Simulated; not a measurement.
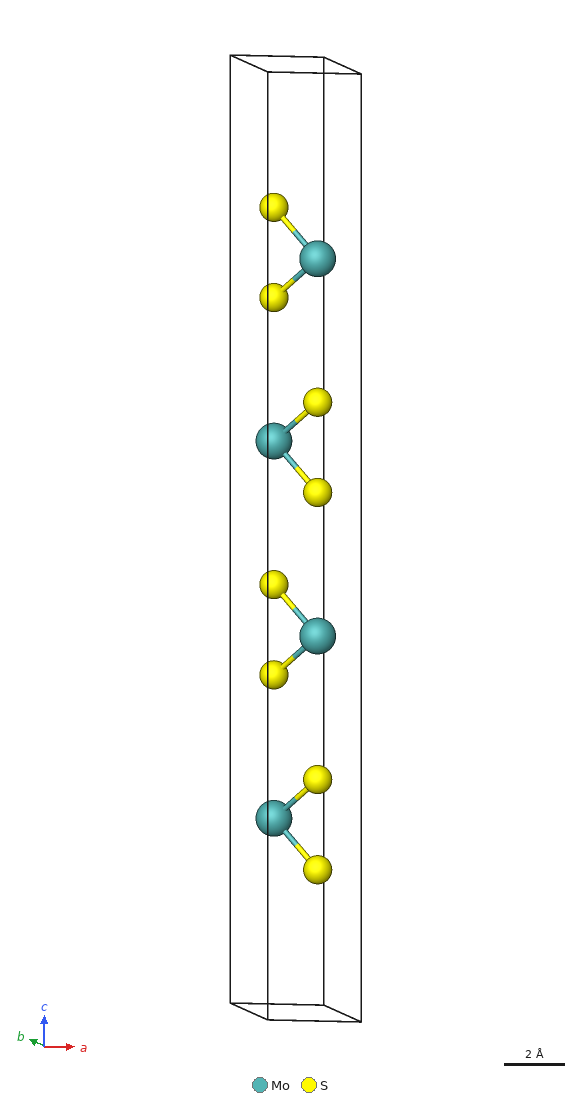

An orthographic ball-and-stick view of the structure, from a general direction. Atoms at the boundary of the simulation cell (the box) are drawn once for each face, edge or corner they touch.

- This is MoS$_{2}$.
- In the cell are 4 Mo, 8 S, which makes 4 formula units.
- Mo bonds to six S in a trigonal prismatic arrangement at about 2.4 Å. S is linked to three Mo in a trigonal pyramidal arrangement at about 2.4 Å. Not all metal-metal contacts are counted.
- The bonds build MoS2 layers parallel to (001).

Origin of the cell: a structure listed in the Materials Project. It was relaxed at fixed volume with DFT r2SCAN, scalar-relativistic, plane waves, PAW.

Cost: the r2SCAN fixed-volume relaxation behind this needed 86 s of wall time on 2 threads of Intel Xeon 6975P-C (Granite Rapids). Shared host; development build.
